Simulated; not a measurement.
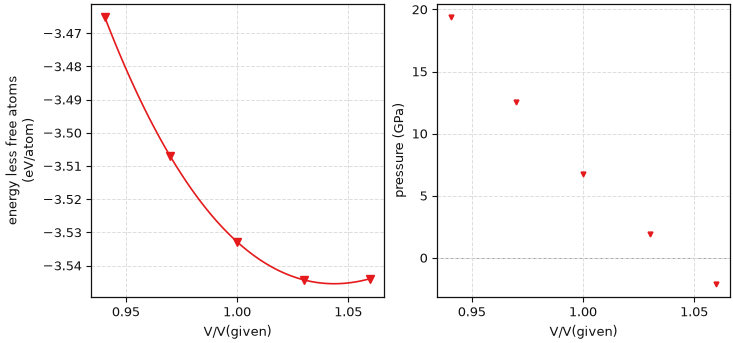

The figure shows the energy less free atoms and pressure against V/V(given) for CuAu, space group P4/mmm (No. 123).

The given structure:
```
CELL_PARAMETERS angstrom
2.80000 0.00000 0.00000
0.00000 2.80000 0.00000
0.00000 0.00000 3.67000
ATOMIC_POSITIONS crystal
Cu 0.50000 0.50000 0.50000
Au 0.00000 0.00000 0.00000
```

Calculation: periodic Kohn-Sham DFT of a crystal at fixed atoms, scaled to the stated factor times the given cell; pressure positive in compression, energy less spherical unpolarised free atoms. Level: PBE, no spin-orbit coupling.

- method: all-electron LAPW
- relativity: scalar
- k mesh: 12×12×9
- occupations: Fermi–Dirac
- smearing width: 0.08 eV
- basis error target: 0.5 (meV/atom)
- nucleus: Gaussian

V(given) is 14.39 Å³/atom.

Give the fitted equation-of-state parameters.

A third-order Birch–Murnaghan fit gives V0 = 15.02 Å³/atom, B0 = 140 GPa and B′ = 5.4.

How does the pressure vary with V/V(given)?

It falls from 19.4 GPa at V/V(given) 0.941 to −2.1 GPa at 1.060, and changes sign near 1.044.

Limits of the calculation: no spin-orbit coupling on heavy atoms; the atomic fractions, and in a volume scan the shape, are frozen while scaling, which makes layered, chain and framework solids too stiff.

Timing: 5 timed runs behind this (inputs of 2 atoms) took 54 to 65 s of wall time each (median 59 s), on one thread (processor not recorded). The program was a development build.
